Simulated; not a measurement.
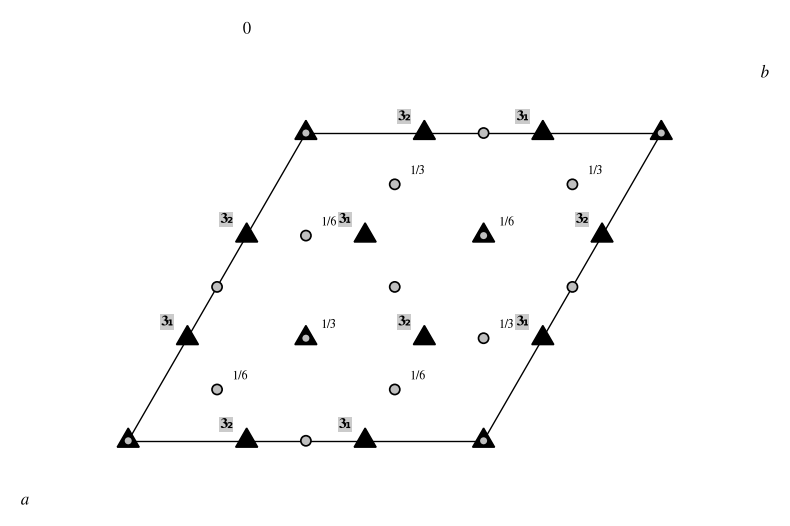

Symmetry elements of a space group, projected down c, computed from the operations of a computed or model structure of composition YI3.

Graphical symbols as in the International Tables (origin upper left, heights as fractions; handed screw axes are marked by their printed symbols).

Q: Which space group is it?

A: R-3, No. 148, hexagonal axes; rhombohedral (trigonal, hexagonal axes), point group -3, 18 general positions a cell.

Q: List the elements shown.

A: −3 axes along c at (0, 0), (1/3, 2/3), (2/3, 1/3); 3₂ axes along c at (0, 1/3), (1/3, 0), (2/3, 2/3); 3₁ axes along c at (0, 2/3), (1/3, 1/3), (2/3, 0); inversion centres at (0, 0), (0, 1/2), (1/6, 1/3; c height 1/3), (1/6, 5/6; c height 1/3), (1/3, 1/6; c height 1/6), (1/3, 2/3; c height 1/6), (1/2, 0), (1/2, 1/2), (2/3, 1/3; c height 1/3), (2/3, 5/6; c height 1/3), (5/6, 1/6; c height 1/6), (5/6, 2/3; c height 1/6). Heights repeat every half period; positions are (a, b) fractions, modulo 1.

Q: Write the general positions (in any order).

A: For each centring vector (0, 0, 0), (2/3, 1/3, 1/3), (1/3, 2/3, 2/3):
x, y, z; −x, −y, −z; −y, x−y, z; y, −x+y, −z; −x+y, −x, z; x−y, x, −z

Timing: the calculation behind this (8 atoms in its input) took 3.2 min on 2 threads of Intel Xeon Platinum 8488C (Sapphire Rapids). Command: `dft run input.yaml --threads 2 --pin off --max-ram 3584MiB --backend cpu --events-out ev --progress --plain --runs-dir out`. The host was shared, and the program was a development build.
